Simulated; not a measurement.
YAs (space group Fm-3m, No. 225). Coordinates: the end point of a relaxation with DFT PBE, scalar-relativistic, plane waves, PAW.

```
Y As
1.0
     5.82519    0.00000    0.00000
     0.00000    5.82519    0.00000
     0.00000    0.00000    5.82519
Y As
4 4
Direct
  0.50000 0.00000 0.00000
  0.50000 0.50000 0.50000
  0.00000 0.00000 0.50000
  0.00000 0.50000 0.00000
  0.00000 0.00000 0.00000
  0.00000 0.50000 0.50000
  0.50000 0.00000 0.50000
  0.50000 0.50000 0.00000
```

Bonds are taken as As–Y below 3.3 Å; no other contact counts. The graph is simplified in the usual way: terminal and isolated atoms are pruned, two-connected atoms become edges.

What net does this leave?

The result is a uninodal 6-connected, three-periodic net: Y and As are 6-connected nodes. It is the pcu net, known from NaCl, ReO3 and the B-X framework of perovskite. It is a single net, without interpenetration.

| node | links | point symbol | coordination sequence |
| --- | --- | --- | --- |
| Y and As | 6 | 4¹²·6³ | 6 18 38 66 |

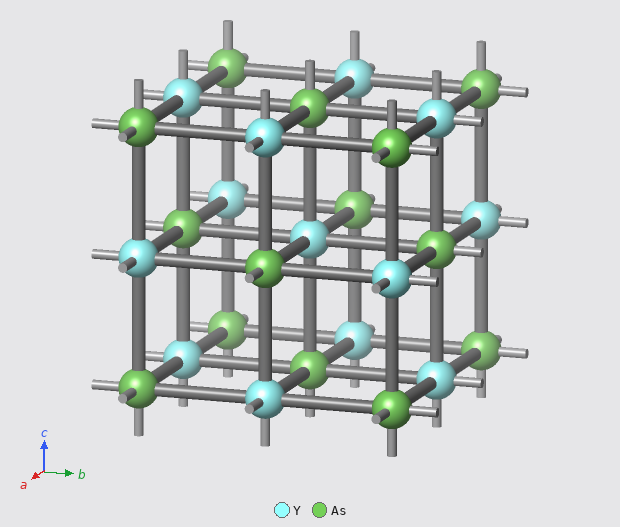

Nodes are coloured by element. Short stubs are edges that leave the cut-out.

Run time: a run of the PBE cell relaxation behind this (2 atoms in its input) took 15 s (wall time) on one thread of Arm Neoverse V1. Launch command: `dft run input.yaml --threads 1 --pin off --max-ram 2560MiB --backend cpu --events-out ev --progress --plain --runs-dir out`. The host was shared, and the program was a development build.
